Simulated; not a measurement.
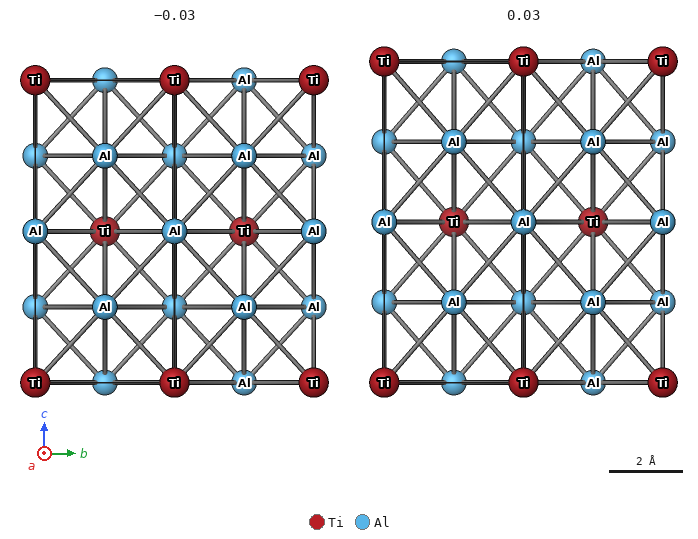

Crystalline TiAl$_{3}$ (set up in I4/mmm), under strain along c alone (the other axes held, atoms fixed by symmetry), with energies (extrapolated to zero smearing) counted from the relaxed crystal, which is the row at zero. The picture shows the first and the last member. A ball-and-stick model of the cell of the calculation, repeated 1 × 2 × 1 with one cell outlined, seen along the a axis.

Computed with an electronic-structure code: DFT r2SCAN, scalar-relativistic, plane waves, PAW. (plane-wave cutoff 500 eV; k-point mesh 10 × 10 × 4; occupations gaussian; smearing width 0.1 eV; no spin polarisation)

| strain | energy (meV/atom) | a (Å) | c (Å) |
| --- | --- | --- | --- |
| −0.03 | 11.48 | 3.824 | 8.307 |
| −0.02 | 5.09 | 3.824 | 8.393 |
| −0.01 | 1.28 | 3.824 | 8.478 |
| 0.0 | 0.00 | 3.824 | 8.564 |
| 0.01 | 1.13 | 3.824 | 8.649 |
| 0.02 | ? | ? | ? |
| 0.03 | 10.05 | 3.824 | 8.821 |

One row is withheld. What does the calculation give there?

Answer. A parabola through three neighbouring rows (0.0, 0.01, 0.03) gives, with Lagrange weights, (−0.3333)(0.00) + (1.0000)(1.13) + (0.3333)(10.05) = 4.48 meV/atom. The calculation gives 4.52 meV/atom (a = 3.824 Å, c = 8.735 Å). The estimate is 0.04 meV/atom too low. From the first member to the last: Al–Al 2.823 → 2.919 Å, Al–Ti 2.823 → 2.919 Å.

The whole series:

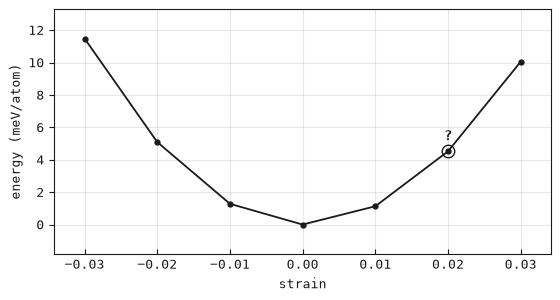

Whether another phase lies lower wasn't checked.

Cost: 7 of the runs behind this (r2SCAN single point; inputs of 8 atoms) took 27 to 37 s of wall time each (median 28 s), on one thread of Arm Neoverse V2 or Intel Xeon Platinum 8488C (Sapphire Rapids). Launch command: `dft run input.yaml --threads 1 --pin off --max-ram 2560MiB --backend cpu --events-out ev --progress --plain --runs-dir out`. The hosts were shared with other jobs. The program was a development build.
